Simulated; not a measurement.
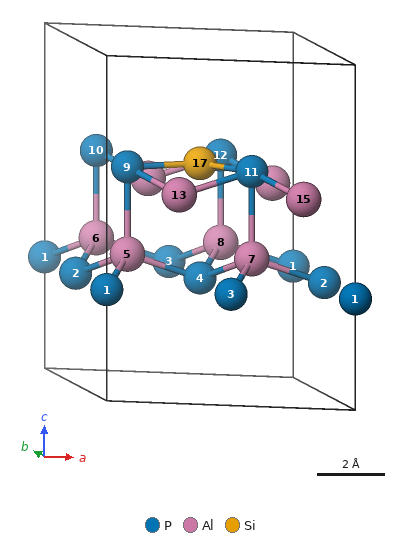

Fig. 1: The starting structure (ball-and-stick view of the cell of the calculation, with the vacuum cut short, seen slightly off an axis; atoms are numbered from 1 in the order of the input). An atom can appear more than once, as a periodic image.

**Run report: Al8SiP8, geometry relaxation (part 1 of 4)**

The run: geometry relaxation of Al8SiP8 (slab, 17 atoms in the cell). Method and program: DFT PBE, scalar-relativistic, plane waves, PAW, PAW set soft_1, spin-polarised.

The structure derives from an entry of the Crystallography Open Database. The input holds or restrains some coordinates. Forces given for the steps count only the free coordinates. Figures and captions count atoms from 1; the log counts them from 0 in places.

## Input file
```yaml
crystal:
  lattice:
    - [7.7873963367, 0.0, 0.0]
    - [-3.8936981683, 6.7440830569, 0.0]
    - [0.0, 0.0, 18.940711051]
  atoms:
    - { symbol: P, position: [0.0, 0.0, 0.2111853134] }
    - { symbol: P, position: [0.0, 0.5, 0.2111853134] }
    - { symbol: P, position: [0.5, 0.0, 0.2111853134] }
    - { symbol: P, position: [0.5, 0.5, 0.2111853134] }
    - { symbol: Al, position: [0.1666666667, 0.3333333333, 0.2531477195] }
    - { symbol: Al, position: [0.1666666667, 0.8333333333, 0.2531477195] }
    - { symbol: Al, position: [0.6666666667, 0.3333333333, 0.2531477195] }
    - { symbol: Al, position: [0.6666666667, 0.8333333333, 0.2531477195] }
    - { symbol: P, position: [0.1666666667, 0.3333333333, 0.3928422239] }
    - { symbol: P, position: [0.1666666667, 0.8333333333, 0.3928422239] }
    - { symbol: P, position: [0.6666666667, 0.3333333333, 0.3928422239] }
    - { symbol: P, position: [0.6666666667, 0.8333333333, 0.3928422239] }
    - { symbol: Al, position: [0.3333333333, 0.1666666667, 0.3592872424] }
    - { symbol: Al, position: [0.3333333333, 0.6666666667, 0.3592872424] }
    - { symbol: Al, position: [0.8333333333, 0.1666666667, 0.3592872424] }
    - { symbol: Al, position: [0.8333333333, 0.6666666667, 0.3592872424] }
    - { symbol: Si, position: [0.5, 0.5, 0.3947547059], spin: 2.0 }
basis:
  ecutwfc: 420
kpoints:
  mp_grid: { grid: [6, 6, 1] }
hamiltonian:
  xc: pbe
  pseudopotentials: { kind: paw, paw: { folder: soft_1 } }
scf:
  occupations: { method: gaussian, width: 0.05 }
output:
  forces: true
  eigenvalues: true
  populations: true
magnetization:
  spin_polarized: true
relax:
  adjacent_minimum: "off"
  f_tol: 0.025
  max_steps: 16
  constraints:
    - { sites: [0, 1, 2, 3, 4, 5, 6, 7, 8, 9, 10, 11, 12, 13, 14, 15] }
    - { sites: [16], fix: xy }
efield:
  axis: 3
  dipole_correction: true
  ramp_width: 0.04
```

Command:
```bash
dft run input.yaml --threads 1 --pin off --max-ram 3072MiB --backend cpu --events-out ev --progress --plain --runs-dir out
```

## Log
```
Engine: dft, x86_64-unknown-linux-gnu
Pseudopotentials: kind: paw
Pseudopotential: P, paw, valence charge 5, recommended cutoff 420 eV (normal), [file]
Pseudopotential: Al, paw, valence charge 3, recommended cutoff 420 eV (normal), [file]
Pseudopotential: Si, paw, valence charge 4, recommended cutoff 420 eV (normal), [file]
Functional definition: PBE
  parameter kappa = 0.804
  parameter beta = 0.06672455060314922
  exchange = pbe_x(kappa = kappa, mu = beta*pi^2/3)
  correlation = pbe_c(beta = beta)
Crystal: 17 atoms, lattice volume = 994.744 Å³
Basis set: ecut = 420 eV, 19305 PW (Γ), exchange–correlation on 108×108×256 points (8 copies of the dense FFT grid, shifted against one another)
Bands: 52, of which v1, the nominal top of the filled ones, is band 34 counted from 1 (33 counted from 0)
Symmetry: 6 space group operations
k-points: 7 of 36 (time reversal used)
Non-local potential: P, projectors of the file, l = 0: 2, l = 1: 2, l = 2: 1
Non-local potential: Al, projectors of the file, l = 0: 2, l = 1: 2, l = 2: 1
Non-local potential: Si, projectors of the file, l = 0: 2, l = 1: 2, l = 2: 1
PAW form: soft (Blöchl's): semilocal exchange-correlation on the pseudo side does not see the compensation charge
PAW one-centre angular grid: P, 110 points (default); XC on 64 Gauss nodes
PAW one-centre angular grid: Al, 110 points (default); XC on 64 Gauss nodes
PAW one-centre angular grid: Si, 110 points (default); XC on 64 Gauss nodes
Initial density: superposition of atomic densities (neutral atoms: chi_scale 0, normalization atom)
Starting moments: Σ|m| = 2 μB on 1 of 17 sites
Initial wavefunctions: pseudopotential atomic-orbital guess
Functional: x = pbe(κ = 0.804, μ = 0.2195149727645171), c = pbe(β = 0.06672455060314922)
```

A run of the PBE relaxation behind this (17 atoms in its input) needed 16 min of wall time on one thread of Intel Xeon Platinum 8259CL (Skylake/Cascade Lake), with a peak memory of 1.5 GiB. The host was shared, so the time is rough. The program was a development build.
